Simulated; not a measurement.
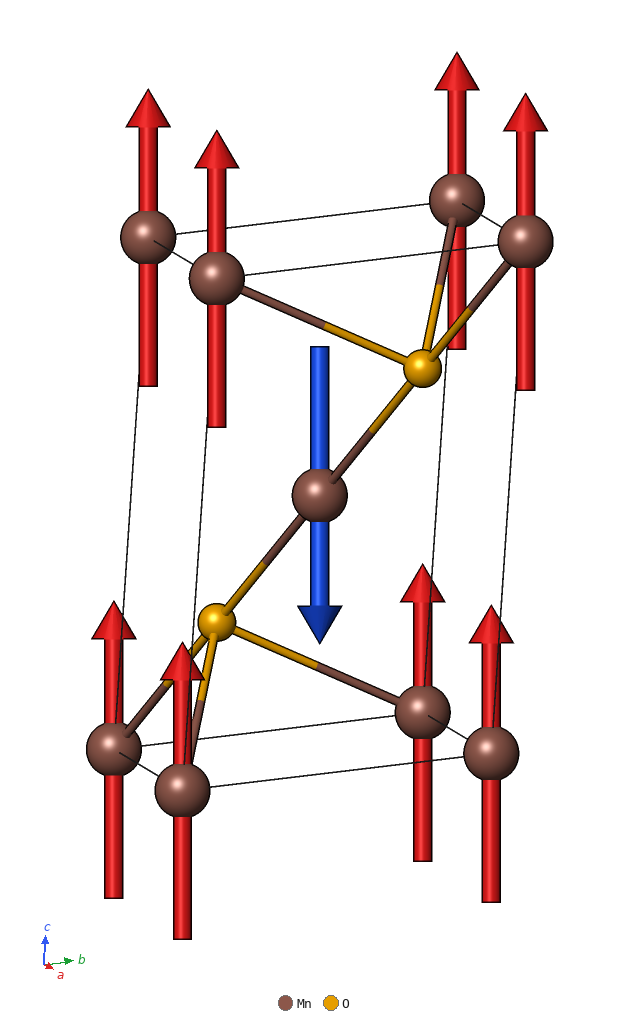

View slightly off an axis, drawn as a ball-and-stick model. Thin lines show the cell (the run's own, in a reduced setting), with boundary atoms drawn in all their periodic places. Arrows are the site magnetic moments above 0.25 μB (those induced on non-metal atoms are left out); longer means larger, and red and blue are up and down (without spin-orbit coupling the axis itself is arbitrary).

This is the state reached for MnO. Level of theory and settings: DFT PBE+U, scalar-relativistic, plane waves, PAW, plane-wave cutoff 420 eV, k-points about 0.20 Å⁻¹ apart, Gaussian smearing of 0.05 eV, U_eff = 3.90 eV on Mn d, collinear spins.

What do the arrows say about the order?

Answer. Antiferromagnetic (within this cell). Site moments: 1 Mn +4.3 μB and 1 Mn −4.3 μB. The net spin moment of the whole cell is 0.0 μB.

The initial geometry was a structure as deposited in the Crystallography Open Database. It was relaxed at fixed volume with the program, DFT PBE+U, scalar-relativistic, plane waves, PAW.

Cost: a run of the PBE+U fixed-volume relaxation behind this (4 atoms in its input) needed 14 s of wall time on 4 threads of Arm Neoverse V2, with a peak memory of 0.61 GiB. The host was shared, so the time is rough. The program was a development build.
